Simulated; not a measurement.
System: Li on a slab of content InP.

Starting cell:
```xyz
24
Lattice="7.7337 0.0000 0.0000 0.0000 7.7337 0.0000 0.0000 0.0000 22.4686" Properties=species:S:1:pos:R:3 pbc="T T T"
In    1.9334    1.9334    8.5001
In    1.9334    5.8003    8.5001
In    5.8003    1.9334    8.5001
In    5.8003    5.8003    8.5001
P     3.8668    3.8668    8.5001
P     3.8668    0.0000    8.5001
P     0.0000    3.8668    8.5001
P     0.0000    0.0000    8.5001
In    3.8668    3.8668   11.2622
In    3.8668    0.0000   11.2622
In    0.0000    3.8668   11.2622
In    0.0000    0.0000   11.2622
P     5.8003    5.8003   11.2080
P     5.8003    1.9334   11.2080
P     1.9334    5.8003   11.2080
P     1.9334    1.9334   11.2080
In    5.8003    5.8003   13.8829
In    5.8003    1.9334   13.8829
In    1.9334    5.8003   13.8829
In    1.9334    1.9334   13.8829
P     0.0000    0.0000   14.0402
P     0.0000    3.8668   14.0402
P     3.8668    0.0000   14.0402
P     3.8668    3.8668   14.0402
```

Calculation: adsorption at several starting sites on a slab cut from the named crystal, one adsorbate a surface cell, the lower planes held, the adsorption energy counts from the clean slab and the free, spin-polarised adsorbate, negative where bound, plane waves with PAW datasets, Γ-centred k mesh. Level: PBE with D3(BJ), no spin polarisation.

- crystal formula: InP
- crystal space group number: 225
- Miller index h: 1
- Miller index k: 0
- Miller index l: 0
- top plane: InP
- bottom plane: InP
- planes: 3
- surface cell: (2, 2)
- slab thickness as cut: 5.47 Å
- vacuum: 17 Å
- surface area: 59.81 Å²
- wave cutoff: 420 eV
- k mesh: 4×4×1
- occupations: Gaussian
- smearing width: 0.1 eV
- boundary: dipole corrected
- adsorbate: Li

Sites are named by a rule of distances and placed in fractions of the cell vectors a and b; the slab's top layers relax too; key: 1 = top site at (0.50, 0.50); 2 = hollow site at (0.50, 0.25).

Predict the adsorption energy of each starting site.

Among these starts the lowest is no. 2, at −2.893 eV; no. 1 is 0.586 eV higher. The height over highest slab atom, in Å, is 2.147 for no. 1 and 1.551 for no. 2. The dipole change, in e Å, is 0.733 for no. 1 and 0.352 for no. 2.

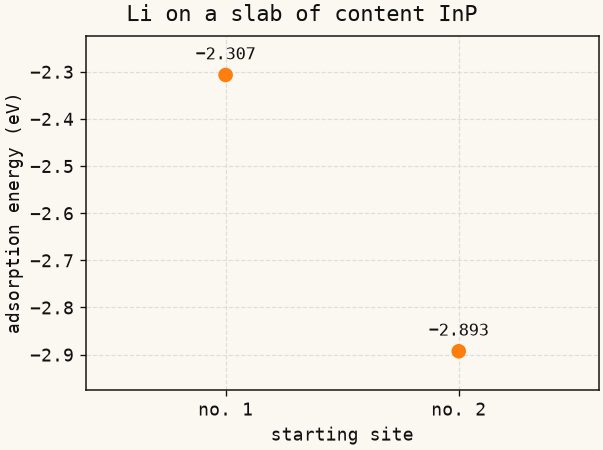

Keep in mind: xc potential rough in thin density.

Timing: 3 timed runs behind this (PBE+D3(BJ) relaxation; inputs of 24 to 25 atoms) took 1.8 to 7.1 min of wall time each, on 4 threads of Arm Neoverse V2. Launch command: `dft run input.yaml --threads 4 --pin off --max-ram 10240MiB --backend cpu --events-out ev --progress --plain --runs-dir out`. The hosts were shared, so the times are rough. The program was a development build.
